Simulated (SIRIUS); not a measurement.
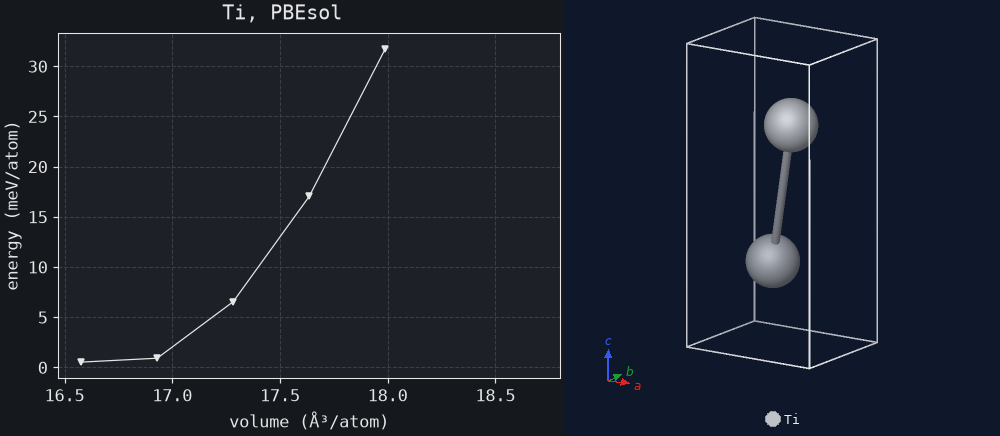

The figure shows the energy against volume for Ti, space group P6_3/mmc (No. 194). The conventional cell is drawn beside the plot.

Cell as given: a = 2.950 Å, b = 2.950 Å, c = 4.680 Å, α = 90.00°, β = 90.00°, γ = 120.00°; 2 atoms.

Calculation (SIRIUS 7.12.0): all-electron LAPW DFT, no spin polarisation; energies at scaled volumes of the given cell, shape and fractions fixed, counted from the fit's minimum, third-order Birch-Murnaghan fit. Level: PBEsol.

- k mesh: 10×10×6
- occupations: Fermi–Dirac
- smearing width: 0.05 eV
- potentials: all electron FP LAPW
- program settings: basis apw+lo standard, gk cutoff 3.67 1/bohr, pw cutoff 20 1/bohr

The points at volume 18.34 Å³/atom and 18.69 Å³/atom are left out of the plot. What values does the calculation give there?

```csv
volume (Å³/atom),energy (meV/atom)
18.34,50.39
18.69,72.51
```

Keep in mind: the atomic fractions, and in a volume scan the shape, are frozen while scaling, which makes layered, chain and framework solids too stiff.

A run of the PBEsol equation of state behind this (2 atoms in its input) took 4.9 min on one thread of Arm Neoverse V2. The host was shared with other jobs, which can slow a run.
